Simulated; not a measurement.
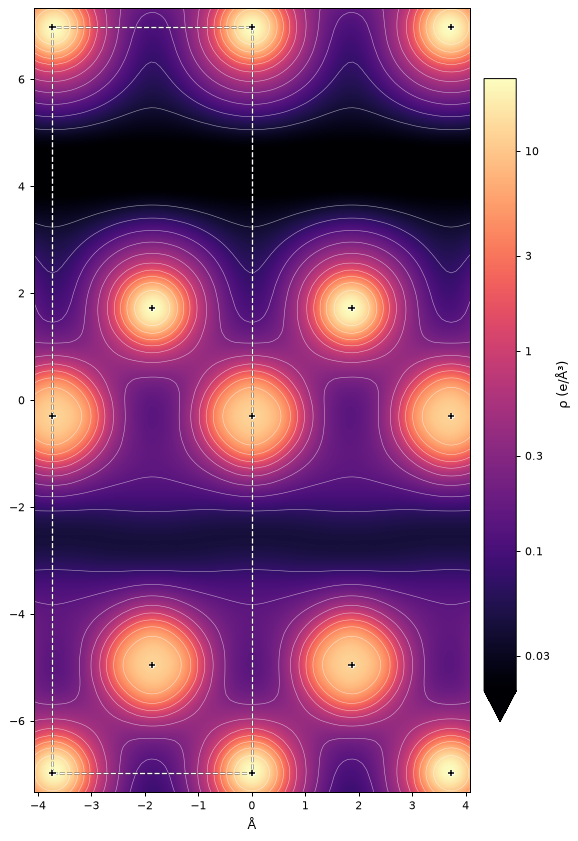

The valence pseudo-density on a plane through atoms (crosses mark nuclei in the plane).

Computed with DFT PBE, scalar-relativistic, plane waves, PAW.

Candidates:
A. Ti (cell with a defect), a = 9.21 Å, b = 9.21 Å, c = 9.21 Å, α = 60.00°, β = 60.00°, γ = 60.00°. Computed without spin polarisation.
B. Sb₃Pt, a = 8.06 Å, b = 8.06 Å, c = 3.73 Å, α = 90.00°, β = 90.00°, γ = 120.00°. Space group P6₃/mmc; started from the Ni3Sn (D0_19)_194 prototype, which need not be the ambient phase.
C. Ni, a = 2.48 Å, b = 2.48 Å, c = 8.16 Å, α = 90.00°, β = 90.00°, γ = 120.00°. Space group P6₃/mmc; a cell that goes back to a database of computed crystals (as listed there, or changed since), not necessarily the ambient phase; spin-polarised.

Which candidate gave the map?

Answer. Candidate B: Sb₃Pt on the (110) plane of the conventional cell, which holds Sb and Pt. Sb–Pt (2.75 Å): ρ at the midpoint is about 0.41 e/Å³.

Wall time of the runs: PBE relaxation (31 atoms), 2.3 min on 4 threads; PBE cell relaxation (2 runs, 4 to 8 atoms), 2 to 3.3 min each on one thread. They ran on Intel Xeon Platinum 8488C (Sapphire Rapids). This isn't a like-for-like benchmark. The hosts were shared, and the program was a development build.
